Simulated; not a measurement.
A series of calculations on S

### Relaxation

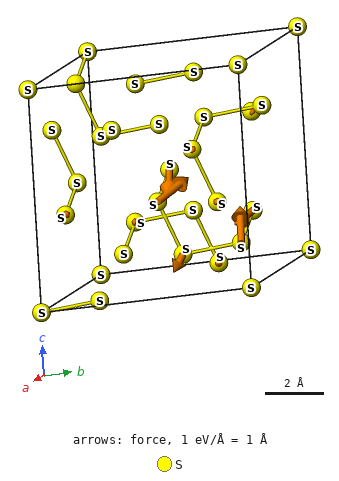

Starting geometry of a defect cell of composition S with the computed forces as orange arrows. Style: ball-and-stick. Shown: the cell of the calculation, reduced to other axes (origin shifted), slightly off an axis. Lengths and directions refer to the drawn axes.

Case: S vacancy after atom 16 has jumped, atoms relaxed.

Method: DFT PBEsol, scalar-relativistic, plane waves, PAW. Settings: plane-wave cutoff 420 eV; k-point mesh 3 × 3 × 3; occupations gaussian; smearing width 0.05 eV; no spin polarisation; atoms relaxed in a fixed cell; force threshold 0.02 eV/Å; at most 50 steps.

**What follows when this structure is relaxed?**

It isn't relaxed: the largest force vector, on an S atom, is 1.85 eV/Å. The final displacements follow the starting forces only in part (cosine between the two patterns 0.36). An S atom moves most: 0.58 Å roughly along [0 3 −2]. The lattice vectors keep their values. Among the contacts that change: S–S 3.239 → 2.209 Å, S–S 3.239 → 2.928 Å, S–S 2.075 → 2.011 Å, S–S 2.075 → 2.103 Å. New near contacts form: S–S (3.24 → 2.21 Å). Among the angles between lasting bonds that change: S–S–S 102.6° → 88.5°, S–S–S 102.6° → 99.6°, S–S–S 102.6° → 100.6°. Over 8 accepted moves (9 points after the start) the energy falls by 1.030 eV per cell of the calculation. Largest force component: 1.6 eV/Å at the start, 0.019 eV/Å at the end. The line search rejected the trial step at point 7 of the run, counted from 0. The run took roughly 8 core-minutes on a shared host.

Limits of the set-up: the periodic images lie only 8.4 Å apart, so the values are limited by the cell's size.

### Relaxation

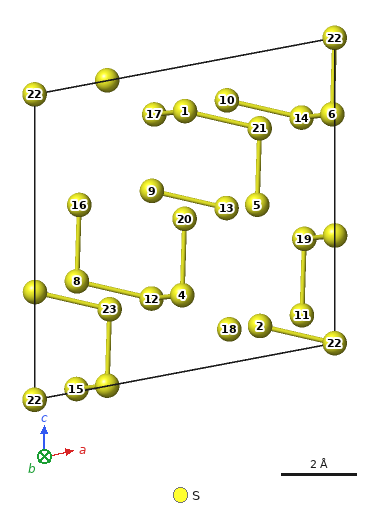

Starting structure of a defect cell of composition S. A ball-and-stick model of the cell of the calculation, reduced to other axes (origin shifted), seen along the b axis. Lengths and directions refer to the drawn axes.

Case: S vacancy, atoms relaxed.

Theory: DFT PBEsol, scalar-relativistic, plane waves, PAW.

Input file:
```yaml
crystal:
  lattice:
    - [0.0, 6.0153880483, -5.8370511382]
    - [5.2094788634, -3.0076940241, -5.8370511382]
    - [-5.2094788634, -3.0076940241, -5.8370511382]
  atoms:
    - { symbol: S, position: [0.5544926021, 0.4441241263, 0.2034449451] }
    - { symbol: S, position: [0.3044926021, 0.1941241263, 0.9534449451] }
    - { symbol: S, position: [0.0544926021, 0.9441241263, 0.7034449451] }
    - { symbol: S, position: [0.6941241263, 0.4534449451, 0.8044926021] }
    - { symbol: S, position: [0.4441241263, 0.2034449451, 0.5544926021] }
    - { symbol: S, position: [0.1941241263, 0.9534449451, 0.3044926021] }
    - { symbol: S, position: [0.9441241263, 0.7034449451, 0.0544926021] }
    - { symbol: S, position: [0.4534449451, 0.8044926021, 0.6941241263] }
    - { symbol: S, position: [0.2034449451, 0.5544926021, 0.4441241263] }
    - { symbol: S, position: [0.9534449451, 0.3044926021, 0.1941241263] }
    - { symbol: S, position: [0.7034449451, 0.0544926021, 0.9441241263] }
    - { symbol: S, position: [0.4455073979, 0.5558758737, 0.7965550549] }
    - { symbol: S, position: [0.1955073979, 0.3058758737, 0.5465550549] }
    - { symbol: S, position: [0.9455073979, 0.0558758737, 0.2965550549] }
    - { symbol: S, position: [0.6955073979, 0.8058758737, 0.0465550549] }
    - { symbol: S, position: [0.5558758737, 0.7965550549, 0.4455073979] }
    - { symbol: S, position: [0.3058758737, 0.5465550549, 0.1955073979] }
    - { symbol: S, position: [0.0558758737, 0.2965550549, 0.9455073979] }
    - { symbol: S, position: [0.8058758737, 0.0465550549, 0.6955073979] }
    - { symbol: S, position: [0.7965550549, 0.4455073979, 0.5558758737] }
    - { symbol: S, position: [0.5465550549, 0.1955073979, 0.3058758737] }
    - { symbol: S, position: [0.2965550549, 0.9455073979, 0.0558758737] }
    - { symbol: S, position: [0.0465550549, 0.6955073979, 0.8058758737] }
basis:
  ecutwfc: 420
kpoints:
  mp_grid: { grid: [3, 3, 3] }
hamiltonian:
  xc: pbesol
scf:
  occupations: { method: gaussian, width: 0.05 }
output:
  forces: true
  stress: true
  eigenvalues: true
  write_density: true
  write_potential: true
  elf: true
  volumetric_format: npy
relax:
  adjacent_minimum: "off"
  f_tol: 0.02
  max_steps: 50
```

Command:
```bash
dft run input.yaml --threads 4 --pin off --max-ram 9216MiB --backend cpu --events-out ev --progress --plain --runs-dir out
```

Q: What does the optimiser find from here?

A: Over 9 accepted moves (11 points after the start) the energy falls by 1.031 eV per cell of the calculation. The largest force component goes from 1.6 to 0.019 eV/Å. The line search rejected the trial steps at points 7, 10 of the run, counted from 0. The largest move is that of S20, 0.59 Å roughly along [−3 2 0]. The cell doesn't change. Near-neighbour distances that change, for instance: S16–S20 3.239 → 2.206 Å, S4–S8 3.239 → 2.929 Å, S4–S20 2.075 → 2.009 Å, S4–S12 2.075 → 2.104 Å. New near contacts form: S16–S20 (3.24 → 2.21 Å). Bond angles that change, for instance: S4–S12–S8 102.6° → 88.6°, S12–S4–S20 102.6° → 99.5°.

The end point in the same view:

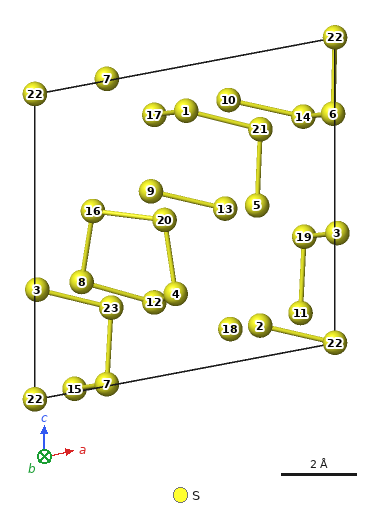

Limits of the set-up: the periodic images lie only 8.4 Å apart, so the values are limited by the cell's size.

### Path

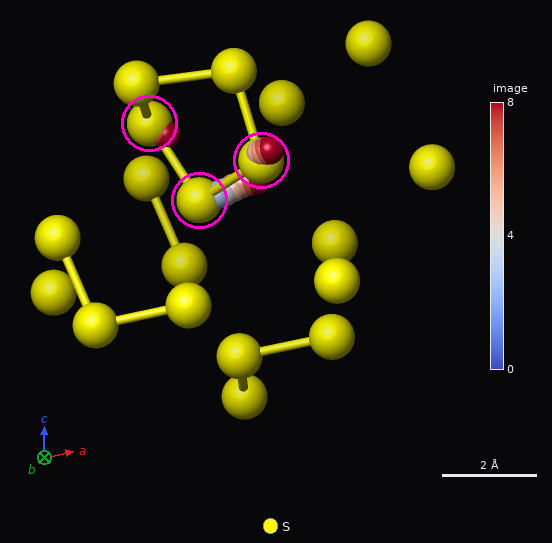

NEB run on a defect cell of composition S with an S vacancy (23 atoms in the cell). Images are numbered from 0 (start) to 8 (end). The start is drawn whole; smaller spheres mark the moving atoms (S) in the later images, joined by lines and coloured by the number of the image. The picture is a ball-and-stick view of the atoms within 4.8 Å of the middle of the path, seen along the b axis. The atoms that move most are ringed. Bonds to atoms that aren't drawn are left out.

Computed with DFT PBEsol, scalar-relativistic, plane waves, PAW. Set-up: plane-wave cutoff 420 eV; k-point mesh 3 × 3 × 3; Gaussian smearing 0.05 eV; 7 movable images; climbing image from the first iteration; force threshold 0.05 eV/Å; iteration limit 60.

### Describe the path and its energy.

An S atom travels furthest, 1.29 Å from end to end, roughly along [3 −1 0], on a straight line. At the highest image its nearest neighbour (S) is 2.11 Å away, against 2.01 Å at the start, and the surrounding atoms stand up to 0.10 Å off the mean of their end positions. The two ends have nearly the same energy, and the highest point, image 4, lies 0.036 eV above the start. The band converged in 12 iterations, with a climbing image at the top.

Limits of the set-up: the periodic images lie only 8.4 Å apart, so the values are limited by the cell's size.
